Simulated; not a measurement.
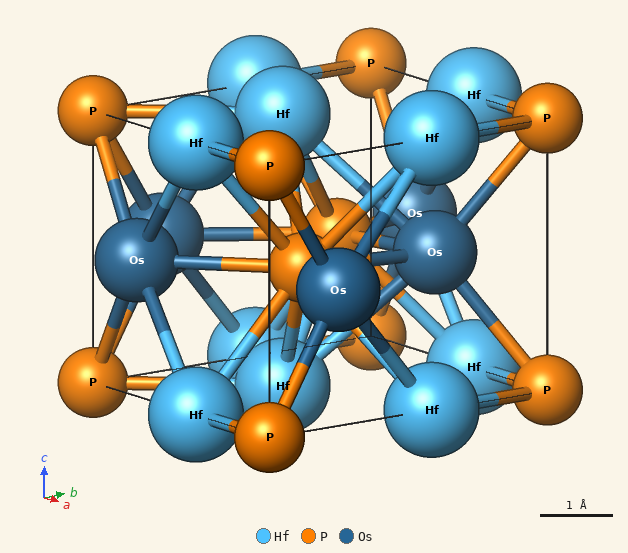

Structure drawing (ball-and-stick), viewed slightly off an axis. The box is the conventional unit cell; atoms on or close to its faces, edges and corners are drawn wherever they repeat.

Sticks mark Hf–Os up to 2.93 Å, Hf–P up to 3.43 Å, Os–P up to 3.10 Å (cut-off distances).

Find the formula by counting the atoms in the cell.

Answer. HfPOs. The cell holds 3 Hf, 3 P, 3 Os, counting shared atoms by their share.

Lattice type?

Answer. Primitive hexagonal.

What is the space group?

Answer. P-62m (No. 189), with Hf on 3f, P on 2d, P on 1a and Os on 3g.

The cell started as a structure listed in the Materials Project. The structure drawn was relaxed with DFT PBE, scalar-relativistic, plane waves, PAW.

Run time: the PBE cell relaxation behind this (9 atoms in its input) needed 6.8 min of wall time on one thread of Arm Neoverse V1, with a peak memory of 0.63 GiB. The host was shared, and the program was a development build.
